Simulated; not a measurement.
# Single-point calculation of ZnS (part 2 of 2)

Continued. System: ZnS (30 atoms in the cell). Method: DFT PBE, scalar-relativistic, plane waves, PAW, no spin polarisation; cutoff 420 eV, 2×2×2 k-mesh, Gaussian smearing of 0.01 eV. The structure derives from a Materials Project entry. It belongs to a series of runs on one base structure; here: the perfect crystal in a cell of 30 atoms.

Output, continued:
```
  k-point 1: bands = ["-7.3043", "-7.3043", "-6.7295", "-6.7295", "-6.7212", "-6.7212", "-6.5342", "-6.5309", "-6.4570", "-6.4570", "-6.3570", "-6.3570", "-6.3518", "-6.3518", "-6.3048", "-0.7445", "-0.7391", "-0.7391", "-0.7121", "-0.7121", "-0.7052", "-0.7052", "-0.6837", "-0.6837", "-0.6717", "-0.6717", "-0.6650", "-0.6547", "-0.6547", "-0.6295", "-0.6295", "-0.6196", "-0.6196", "-0.6195", "-0.6195", "-0.6032", "-0.5939", "-0.5799", "-0.5707", "-0.5707", "-0.5646", "-0.5646", "-0.5596", "-0.5596", "-0.5499", "-0.5499", "-0.5239", "-0.5239", "-0.4738", "-0.4738", "-0.4613", "-0.4398", "-0.4057", "-0.3839", "-0.3839", "-0.3772", "-0.3772", "-0.3676", "-0.3366", "-0.3366", "-0.3172", "-0.3172", "-0.3020", "-0.3020", "-0.2959", "-0.2959", "-0.2876", "-0.2876", "-0.2618", "-0.2618", "-0.2617", "-0.2617", "-0.2545", "-0.2545", "-0.2459", "-0.2403", "-0.2333", "-0.2333", "-0.2259", "-0.2259", "-0.2037", "-0.1192", "-0.1192", "-0.1145", "-0.0955", "-0.0706", "0.0399", "0.0399", "0.0442", "0.0442", "0.6065", "0.8952", "0.9030", "0.9030", "0.9230", "0.9230", "1.3326", "1.3497", "1.3497", "1.7480", "1.7480", "1.7580", "1.7580", "2.1877", "2.1877", "2.6516", "2.6516", "2.6696", "3.2915", "3.2915", "3.3691", "3.6816", "3.6816", "3.7211", "3.7211", "3.7265", "3.7768", "3.7768", "3.8398", "3.8398", "3.9985", "3.9985", "4.0235", "4.0235", "4.2960", "4.2989", "4.3024", "4.4578", "4.4578", "4.5520", "4.5520", "5.1405", "5.1405", "5.2725", "5.2725", "8.7977", "8.7977", "8.8359", "9.1736", "9.7484", "9.8258", "9.8258", "9.8701", "9.8701", "10.0133", "10.0133", "10.3624", "10.3624", "10.4204", "10.7997", "10.7997", "11.1060", "11.1060", "11.2961", "11.2961", "11.3187", "11.4445", "11.4445", "11.7316", "11.7316", "11.7709", "11.7709", "11.8591", "12.3535", "12.3535"]
  k-point 2: bands = ["-7.3003", "-7.2931", "-6.7318", "-6.7318", "-6.7256", "-6.7256", "-6.6029", "-6.5083", "-6.5083", "-6.3594", "-6.3594", "-6.3551", "-6.3551", "-6.3280", "-6.3280", "-0.7482", "-0.7340", "-0.7256", "-0.7250", "-0.7056", "-0.7051", "-0.6992", "-0.6992", "-0.6812", "-0.6812", "-0.6774", "-0.6774", "-0.6591", "-0.6591", "-0.6567", "-0.6567", "-0.6477", "-0.6473", "-0.6027", "-0.6027", "-0.5956", "-0.5956", "-0.5877", "-0.5877", "-0.5769", "-0.5769", "-0.5619", "-0.5619", "-0.5468", "-0.5468", "-0.5122", "-0.5122", "-0.4834", "-0.4834", "-0.4702", "-0.4702", "-0.4152", "-0.4152", "-0.4062", "-0.4062", "-0.3307", "-0.3307", "-0.3098", "-0.3098", "-0.3009", "-0.3009", "-0.2964", "-0.2964", "-0.2949", "-0.2947", "-0.2945", "-0.2945", "-0.2762", "-0.2761", "-0.2730", "-0.2730", "-0.2608", "-0.2608", "-0.2538", "-0.2538", "-0.2414", "-0.2414", "-0.2395", "-0.2395", "-0.2124", "-0.2124", "-0.0963", "-0.0963", "-0.0840", "-0.0359", "-0.0359", "0.0131", "0.0131", "0.0619", "0.0619", "0.3503", "0.7740", "0.7740", "0.9959", "0.9959", "1.0108", "1.0108", "1.2423", "1.2423", "1.8811", "1.8811", "1.9801", "1.9801", "2.4797", "2.4797", "2.5107", "2.5107", "2.8122", "2.8122", "3.2009", "3.2009", "3.4465", "3.4465", "3.7111", "3.7111", "3.8125", "3.8296", "3.8296", "3.8321", "3.8324", "3.8324", "3.9736", "3.9736", "4.0722", "4.0722", "4.4501", "4.4501", "4.5305", "4.5305", "4.6626", "4.6642", "5.2746", "5.2764", "5.2847", "5.2865", "8.6237", "8.6827", "8.8156", "9.6395", "9.6395", "9.7564", "9.7564", "9.8204", "9.8204", "10.2170", "10.2170", "10.5637", "10.5637", "10.8368", "10.8368", "11.0578", "11.0578", "11.1166", "11.1166", "11.2156", "11.2156", "11.4575", "11.4575", "11.6436", "11.6436", "11.7379", "11.8153", "11.9891", "11.9893", "11.9997"]
  k-point 5: bands = ["-7.0131", "-7.0131", "-6.8162", "-6.8162", "-6.7594", "-6.7594", "-6.6319", "-6.6319", "-6.5341", "-6.5308", "-6.4269", "-6.4269", "-6.3330", "-6.3330", "-6.3048", "-0.7446", "-0.7419", "-0.7419", "-0.7302", "-0.7302", "-0.7217", "-0.7217", "-0.6721", "-0.6721", "-0.6681", "-0.6681", "-0.6650", "-0.6552", "-0.6552", "-0.6431", "-0.6431", "-0.6154", "-0.6154", "-0.6107", "-0.6107", "-0.6102", "-0.6102", "-0.6033", "-0.5934", "-0.5896", "-0.5896", "-0.5883", "-0.5883", "-0.5795", "-0.5398", "-0.5398", "-0.5356", "-0.5356", "-0.5073", "-0.5073", "-0.4637", "-0.4637", "-0.4616", "-0.4394", "-0.4058", "-0.3858", "-0.3858", "-0.3679", "-0.3477", "-0.3477", "-0.3148", "-0.3148", "-0.3044", "-0.3044", "-0.2950", "-0.2950", "-0.2726", "-0.2726", "-0.2704", "-0.2704", "-0.2535", "-0.2535", "-0.2515", "-0.2515", "-0.2460", "-0.2404", "-0.2307", "-0.2307", "-0.2290", "-0.2290", "-0.2051", "-0.2051", "-0.2038", "-0.1146", "-0.0957", "-0.0708", "-0.0596", "-0.0596", "0.0250", "0.0250", "0.6058", "0.8945", "1.0018", "1.0018", "1.0070", "1.0070", "1.3320", "1.4274", "1.4274", "2.0101", "2.0101", "2.3114", "2.3114", "2.5762", "2.5762", "2.6677", "2.6677", "2.6694", "2.8886", "2.8886", "3.3515", "3.3515", "3.3702", "3.7264", "3.8428", "3.8428", "3.8882", "3.8882", "4.1380", "4.1380", "4.1467", "4.1467", "4.2231", "4.2231", "4.2957", "4.3001", "4.3035", "4.3294", "4.3294", "4.5208", "4.5208", "4.7661", "4.7661", "4.8352", "4.8352", "8.8358", "9.1741", "9.3690", "9.3690", "9.3935", "9.3935", "9.7484", "9.7752", "9.7752", "9.8643", "9.8643", "10.1054", "10.1054", "10.3302", "10.3302", "10.4201", "10.7481", "10.7481", "10.8563", "10.8563", "11.3190", "11.3933", "11.3933", "11.4854", "11.4854", "11.8592", "11.8647", "11.8647", "11.8981", "11.8981"]
```

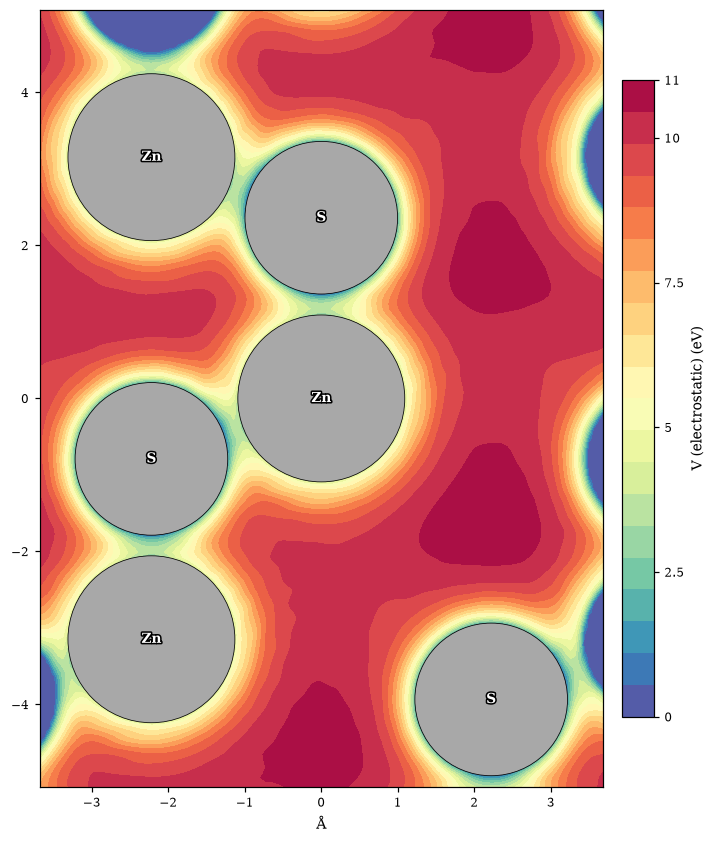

**Figure 1.** Electrostatic potential (local pseudopotential plus Hartree) felt by an electron on the (001) plane of the calculation cell. Grey discs, where drawn, cover atomic cores. Atoms in the plane: Zn and S. Outside the cores the potential energy rises away from the atoms and is highest about 2.3 Å from the nearest atoms; outside the discs it spans about 10 eV, and its zero is arbitrary. The plotted fields are those of the smooth pseudo-waves, so they aren't physical inside the PAW spheres.

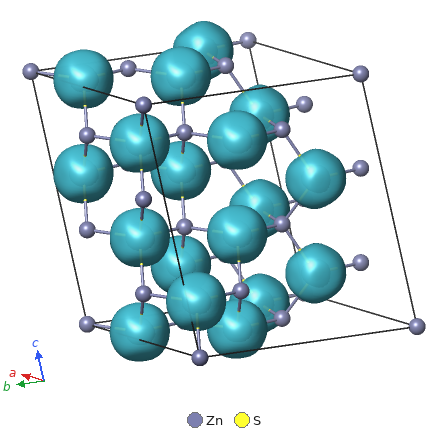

**Figure 2.** Isosurface of the ELF at 0.7 (cyan), seen at an oblique angle. Core shells and regions of very low density are left out. Sticks mark near contacts. The outline is the calculation cell. Profiles from the grid: Zn–S (2.36 Å): the ELF is about 0.55 at the midpoint.

Results in brief:

| quantity | value |
| --- | --- |
| outcome | converged |
| space group (tolerance 0.01 Å) | R3m (160) |
| electrons treated | 270 |
| free energy | −63340.8871 eV |
| Fermi energy | 6.540 eV |
| gap on the k-point mesh | 2.05 eV |
| pressure | −0.01 GPa |
| largest force (length of the vector) | 0.006 eV/Å |
| wall time | 16 s (CPU time 62 s) |
| peak memory | 2.4 GiB |

Hardware: 4 threads of Arm Neoverse V2. The host was shared with other jobs. The program was a development build.
